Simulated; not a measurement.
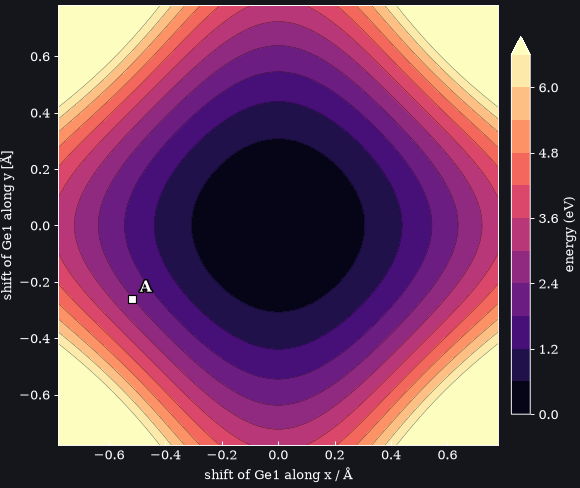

GeSe2 (I-42d, No. 122; 6 atoms in the cell). One atom moved over a plane, all else fixed (x along [1 0 0], y along [0 1 0], z along [0 0 1] of the conventional cell). Coordinates scanned: (1) shift of Ge1 along x; (2) shift of Ge1 along y. Nothing is relaxed (all other atoms fixed). The scan uses a 7 × 7 grid; 10 points were computed and 39 follow by symmetry. All energies are given in eV per cell relative to the lowest grid point. These are results of DFT PBEsol, scalar-relativistic, plane waves, PAW, not measurements. Settings: cutoff 420 eV, k-mesh 8×8×8, gaussian smearing 0.05 eV, no spin polarisation.

In the figure: filled contours, one colour for all values above the top of the scale, the point A. Between grid points the surface is interpolated.

### Which way does the force act at A, and how strong is it?

A, at shift of Ge1 along x = −0.52 Å, shift of Ge1 along y = −0.26 Å, is not a stationary point. The computed force is 9.5 eV/Å in the plane, pointing up and right in the picture (components 7.4 and 6.1 eV/Å).

PAW datasets: the set soft_1.

The run behind this (6 atoms in its input) took 37 min (wall time) on 2 threads of Arm Neoverse N1. Launch command: `dft run input.yaml --threads 2 --pin off --max-ram 4096MiB --backend cpu --events-out ev --progress --plain --runs-dir out`. The host was shared, so the time is rough. The program was a development build.
